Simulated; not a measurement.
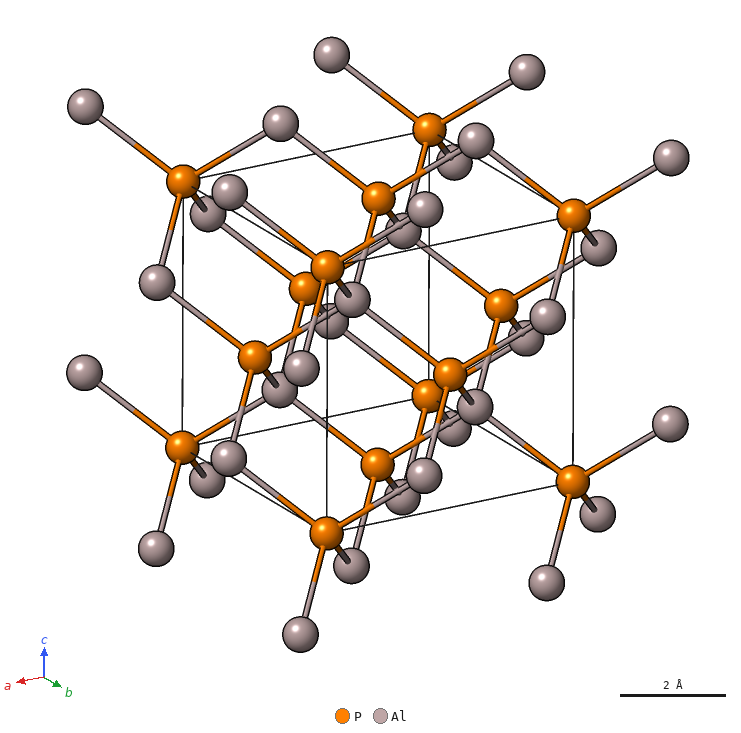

The figure gives a ball-and-stick picture of the atoms, viewed from a general direction. The wireframe shows the drawn cell (a repeat of the simulation cell). The bonded neighbours beyond the faces are included.

AlP, a = 5.46 Å, b = 5.46 Å, c = 5.46 Å, α = 89.63°, β = 90.37°, γ = 90.37°.

The calculation used DFT r2SCAN, scalar-relativistic, plane waves, PAW, with plane-wave cutoff 500 eV, k-points about 0.26 Å⁻¹ apart, Gaussian smearing of 0.02 eV, no spin polarisation.

Question: Metal or not?

Answer: A semiconductor at this level, with a gap of 1.96 eV on the k-mesh (the true edges may lie between mesh points, so the gap can be somewhat smaller).

The structure comes from a structure based on an entry of the Crystallography Open Database. It was relaxed with DFT r2SCAN, scalar-relativistic, plane waves, PAW under a constraint or pressure on the cell, so some stress remains.

The r2SCAN cell relaxation behind this (2 atoms in its input) took 66 s on one thread (processor not recorded). The program was a development build.
